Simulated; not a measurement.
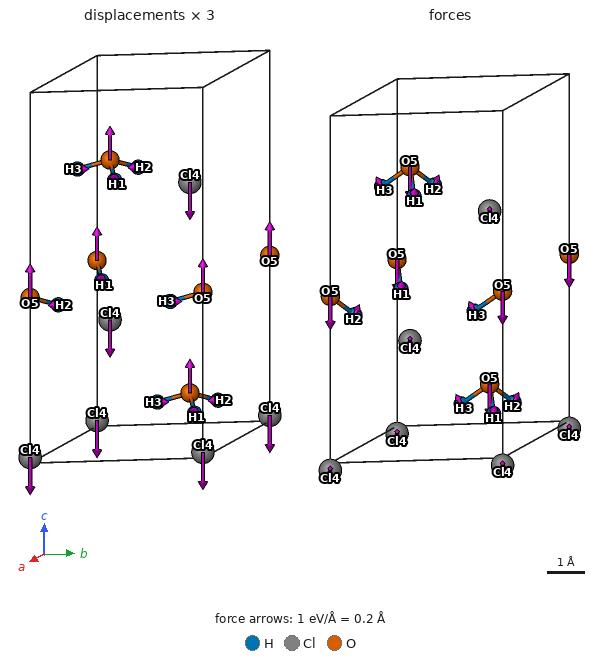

Left: solid H$_{3}$ClO (set up in R3m) in its unrelaxed database cell, with purple arrows for the displacements applied to it (without the part that the change of the cell carries along). Right: the displaced structure with the computed forces. Besides, the cell is strained by −6.3 % along c and −0.3 % across it (volume −6.9 %). The picture is a ball-and-stick view of the conventional cell (3 times the calculation's cell), seen slightly off an axis. Lengths and directions refer to the drawn axes.

All numbers below come from an electronic-structure code, DFT PBE, scalar-relativistic, plane waves, PAW. (plane-wave cutoff 420 eV; k-point mesh 6 × 6 × 6; occupations gaussian; smearing width 0.02 eV; no spin polarisation)

Q: How do the forces relate to the distortion?

A: Atoms are displaced by up to 0.36 Å (root mean square over those that move 0.24 Å) relative to the cell: Cl4 0.36 Å along −c, H3 0.12 Å along [1 2 0], O5 0.32 Å along +c. No relaxation follows. The energy rises by 169 meV per atom. The pressure goes from 0.1 to −3.5 GPa. The principal stresses (compression positive) are −7.8 GPa along c and −1.3 GPa across it. The largest force is 4.8 eV/Å, on O5, along −c. The forces point partly back along the displacements (cosine −0.70). Among the bonded contacts that change: H–O 1.030 → 1.058 Å. The space group stays R3m (No. 160).

Timing: of two timed runs behind this (PBE single point; inputs of 5 atoms), the shorter took 2.7 s of wall time and the longer 3.9 s, on one thread (processor not recorded). The program was a development build.
